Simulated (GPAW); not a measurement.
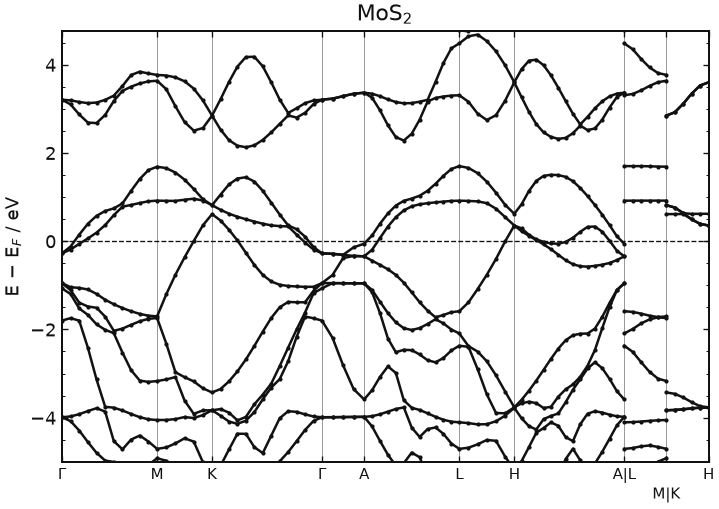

What does this figure show?

Band structure of CdI2-type MoS2, space group P-3m1 (No. 164), 3 atoms in the cell (a = 3.227 Å, c = 6.312 Å (hexagonal axes)). Level of theory: PBEsol, PAW data sets generated in the run's folder for this functional, no spin polarisation, no spin-orbit coupling, 9×9×4 k mesh, 600 eV cutoff, Fermi-Dirac smearing of 0.05 eV; code GPAW. Energies are counted from the Fermi level.

A metal: 3 bands cross the Fermi level along this path. At H the nearest levels lie 3.77 eV below and 0.35 eV above the Fermi level.

Spin-orbit coupling is left out, which matters for Mo. The k mesh is thin for a metal, so its Fermi level is uncertain. The cell is at −4 GPa in this functional. The usual form of MoS2 is the layered 2H or 3R polytype. Bands are joined in order of energy, so crossings between the computed points show as kinks or gaps.

Time and hardware: the PBEsol band structure behind this (3 atoms in its input) needed 85 s of wall time on one thread of Arm Neoverse V1. The host was shared with other jobs.
